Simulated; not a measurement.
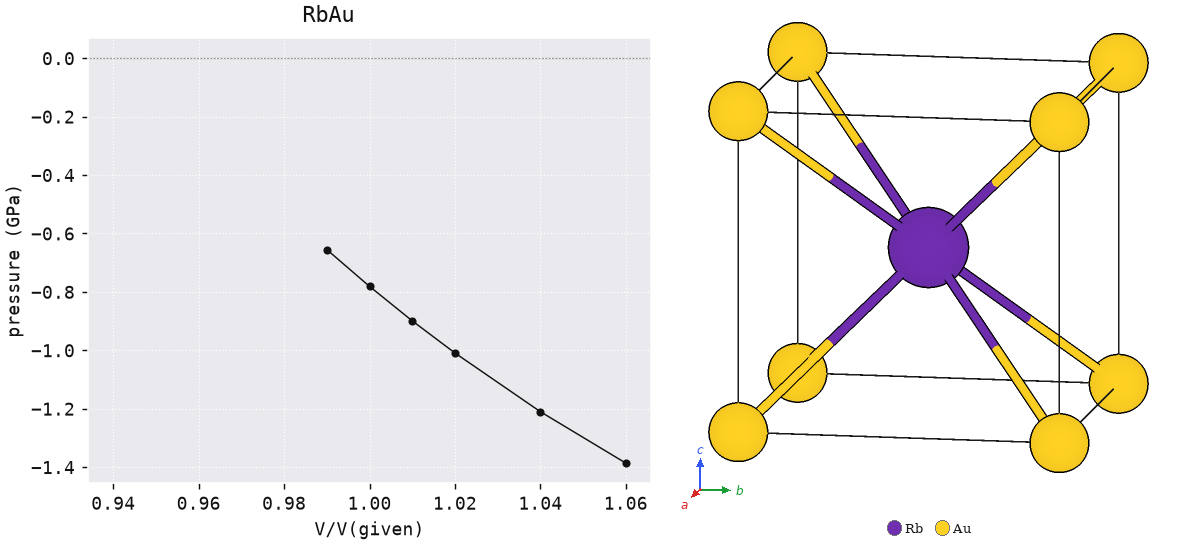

The figure shows the pressure against V/V(given) for RbAu, space group Pm-3m (No. 221). The conventional cell is drawn beside the plot.

Structure:
```cif
data_structure
_symmetry_space_group_name_H-M 'P 1'
_symmetry_Int_Tables_number 1
_cell_length_a 4.0980
_cell_length_b 4.0980
_cell_length_c 4.0980
_cell_angle_alpha 90.000
_cell_angle_beta 90.000
_cell_angle_gamma 90.000
_cell_volume 68.82
loop_
_atom_site_label
_atom_site_type_symbol
_atom_site_fract_x
_atom_site_fract_y
_atom_site_fract_z
_atom_site_occupancy
Rb1 Rb 0.50000 0.50000 0.50000 1
Au1 Au 0.00000 0.00000 0.00000 1
```

How it was computed, with an electronic-structure code: periodic Kohn-Sham DFT of a crystal at fixed atoms, scaled to the stated factor times the given cell; pressure positive in compression. Level: PBEsol, no spin-orbit coupling.

```tsv
setting	value
method	frozen-core PAW
relativity	scalar
k mesh	9×9×9
occupations	Fermi–Dirac
smearing width	0.05 eV
wave cutoff	420 eV
PAW set	soft_2
```

V(given) is 34.41 Å³/atom.

The points at V/V(given) 0.94, 0.96 and 0.98 are left out of the plot. What values does the calculation give there?

```
V/V(given)  pressure (GPa)
      0.94           0.110
      0.96          -0.225
      0.98          -0.521
```

Caveats: PAW files made with PBE; no spin-orbit coupling on heavy atoms; small gap, it may come from the mesh.

Timing: 9 timed runs behind this (inputs of 2 atoms) took 4.1 to 13 s of wall time each (median 4.4 s), on one thread of Arm Neoverse V2. Launch command: `dft run input.yaml --threads 1 --pin off --max-ram 3072MiB --backend cpu --events-out ev --progress --plain --runs-dir out`. The hosts were shared with other jobs. The program was a development build.
